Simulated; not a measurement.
# ZnS: what the fields show

The calculation's input:

```
crystal:
  lattice:
    - [0.0, 2.702, 2.702]
    - [2.702, 0.0, 2.702]
    - [2.702, 2.702, 0.0]
  atoms:
    - { symbol: Zn, position: [0.75, 0.75, 0.75] }
    - { symbol: S, position: [0.0, 0.0, 0.0] }
hamiltonian:
  xc: pbesol
  pseudopotentials: { kind: paw }
  dispersion: d3bj
kpoints:
  mp_grid: { grid: [9, 9, 9] }
scf:
  occupations: { method: fermi_dirac, width: 0.05 }
output:
  forces: true
  stress: true
  write_density: true
  write_potential: true
  elf: true
  volumetric_format: npy
relax:
  f_tol: 0.01
  max_steps: 40
  cell: { stress_tol: 0.05 }
```

Run with:

```sh
dft run input.yaml --threads 2 --pin off --max-ram 5632MiB --backend cpu --events-out ev --progress --plain --runs-dir out
```

Below, planes, directions and counts refer to the conventional cell (a = 5.31 Å, b = 5.31 Å, c = 5.31 Å, α = 90.00°, β = 90.00°, γ = 90.00°).

The fields are those of the relaxed geometry.

Space group F-43m.

Level of theory: Kohn-Sham DFT of a periodic cell, PBEsol with D3(BJ), built-in PAW.

Core electrons are frozen (PAW), and the valence fields are smoothed inside the atomic spheres.

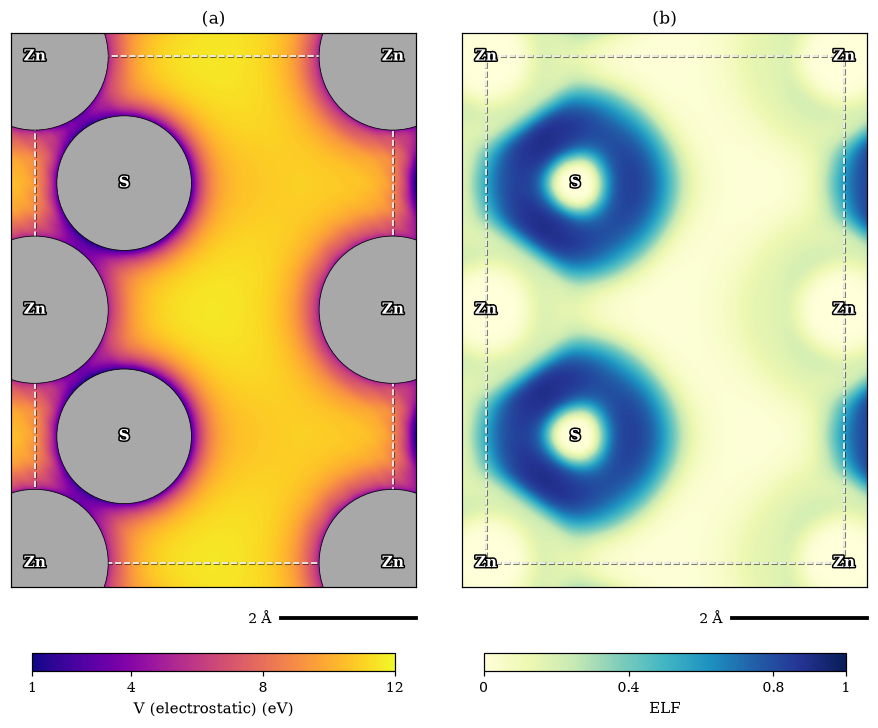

Figure 1. (a) electrostatic potential (local pseudopotential plus Hartree) felt by an electron; (b) electron localisation function on the (011) plane of the conventional cell. Grey discs cover the atomic cores in the potential map.

**Interpret the plot.**

- The section cuts through Zn and S sites.
- Zn–S (2.30 Å): the ELF peaks at about 0.90 in the valence shell of S, 0.8 Å from its nucleus, and is about 0.55 at the midpoint.
- Outside the cores the potential energy rises away from the atoms and is highest about 2.3 Å from the nearest atoms; its zero is arbitrary.

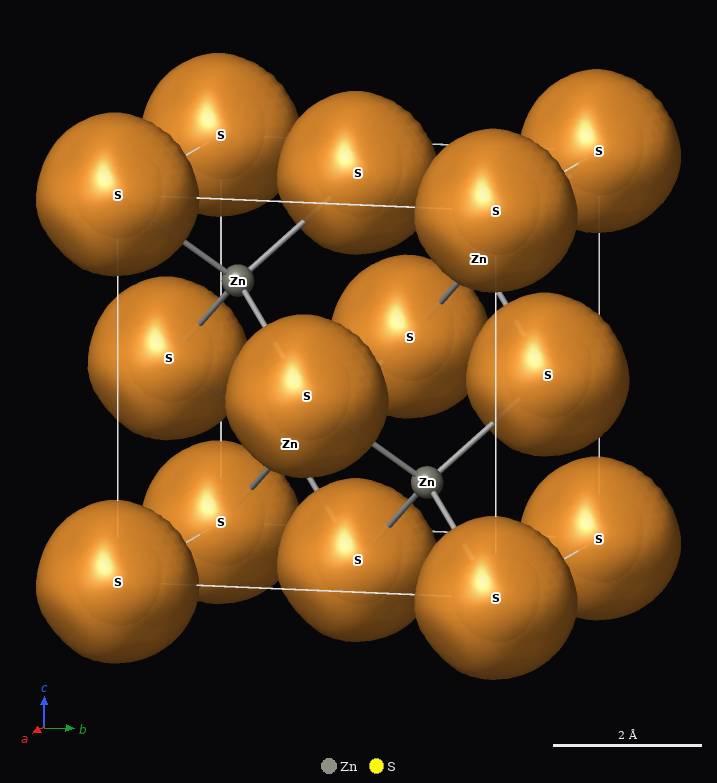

Figure 2. Isosurface of the ELF at 0.75 (orange), seen slightly off an axis. Core shells and regions of very low density are left out. Sticks mark near contacts.

**Describe the localisation domains.**

At this value the surface marks out four regions wrapped around S (the valence shell of each), counted in one cell of 8 atoms. Regions shared between cells count once.

**Does the calculation give a band gap?**

It is gapped, with a Kohn–Sham gap of 2.2 eV at the computed k-points (the band edges may lie off the mesh, which would make the gap smaller).

Cost: the PBEsol+D3(BJ) cell relaxation behind this (2 atoms in its input) took 9.1 s (wall time) on 2 threads of Intel Xeon at 2.7 GHz, with a peak memory of 0.36 GiB. The host was shared, and the program was a development build.
